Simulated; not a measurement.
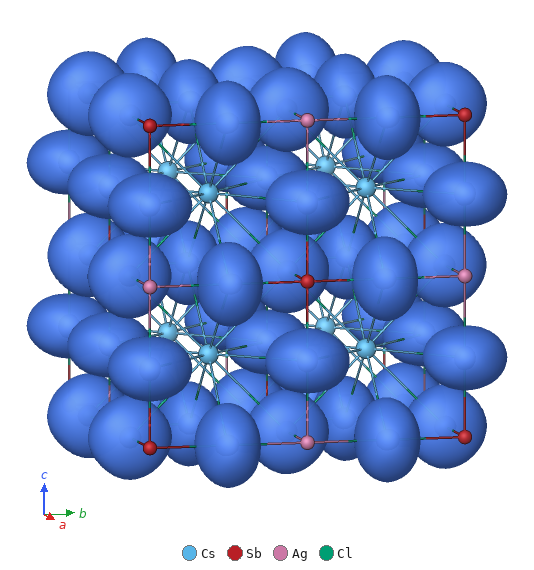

Cs$_{2}$AgSbCl$_{6}$. Isosurface of the ELF at 0.65 (blue), seen slightly off an axis. Core shells are left out. Sticks mark near contacts.

Space group Fm-3m.

Theory: DFT, PAW plane waves, PBE.

In a PAW calculation such maps are meaningful between the atoms, not at the nuclei.

Describe the localisation domains.

At this value the surface marks out 24 regions wrapped around Cl (the valence shell of each), counted in one cell of 40 atoms. Regions shared between cells count once. Profiles from the grid: Sb–Cl (2.63 Å): the ELF peaks at about 0.80 in the valence shell of Cl, 0.8 Å from its nucleus, and drops to about 0.30 between the two atoms. Ag–Cl (2.71 Å): the ELF peaks at about 0.85 in the valence shell of Cl, 0.7 Å from its nucleus, and drops to about 0.10 between the two atoms; no localised pair shows between them.

The run behind this (10 atoms in its input) needed 75 s of wall time on one thread (processor not recorded). The program was a development build.
